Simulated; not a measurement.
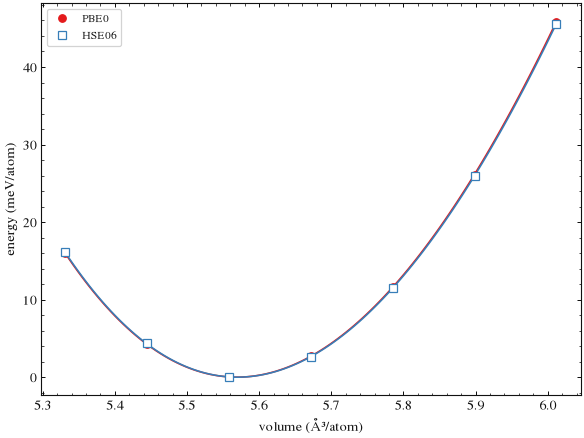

Method: plane-wave DFT, no spin polarisation; energies at scaled volumes of the given cell, shape and fractions fixed, counted from the fit's minimum, third-order Birch-Murnaghan fit. All runs: no spin polarisation.

k mesh 8×8×8; occupations Fermi–Dirac; smearing width 0.05 eV; potentials built-in PAW; wave cutoff 420 eV; density cutoff 1680 eV.

Figure. Energy against volume, with one curve for each functional, for C (space group Fd-3m).

The fitted equilibrium volumes, smallest first, are PBE0 5.569, HSE06 5.570 Å³/atom. The fitted bulk moduli, smallest first, are HSE06 470.2, PBE0 470.8 GPa.

Cost: 16 timed runs behind this took 7.5 s to 1.7 min of wall time each (median 14 s), on 2 threads of AMD EPYC 7R13 (Zen 3), plus one NVIDIA H100 GPU for 14 of the runs. Shared hosts; development build.
